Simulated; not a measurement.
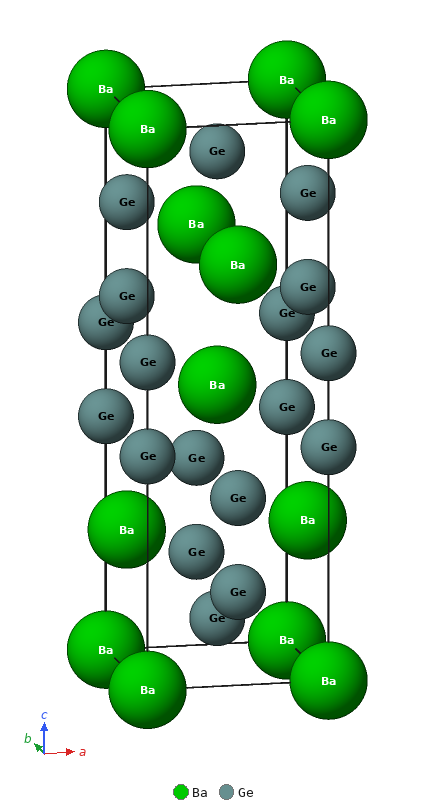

This spheres-only model is shown slightly off an axis. The frame is the conventional unit cell; atoms at its boundary are shown with their periodic copies.

Edges and angles: a = 4.72 Å, b = 4.72 Å, c = 14.61 Å, α = 90.00°, β = 90.00°, γ = 90.00°.

What composition does the cell have?

Answer. BaGe2. The cell holds 4 Ba, 8 Ge, counting shared atoms by their share.

Lattice type?

Answer. Body-centred tetragonal.

What space-group symmetry does the structure have?

Answer. I4_1/amd (No. 141), with Ba on 4a and Ge on 8e.

The structure comes from a structure as deposited in the Crystallography Open Database. What is shown is the relaxed result from DFT PBEsol, scalar-relativistic, plane waves, PAW.

Run time: the PBEsol cell relaxation behind this (6 atoms in its input) took 3.3 min of wall time on one thread of Arm Neoverse V2, with a peak memory of 0.82 GiB. The host was shared with other jobs. The program was a development build.
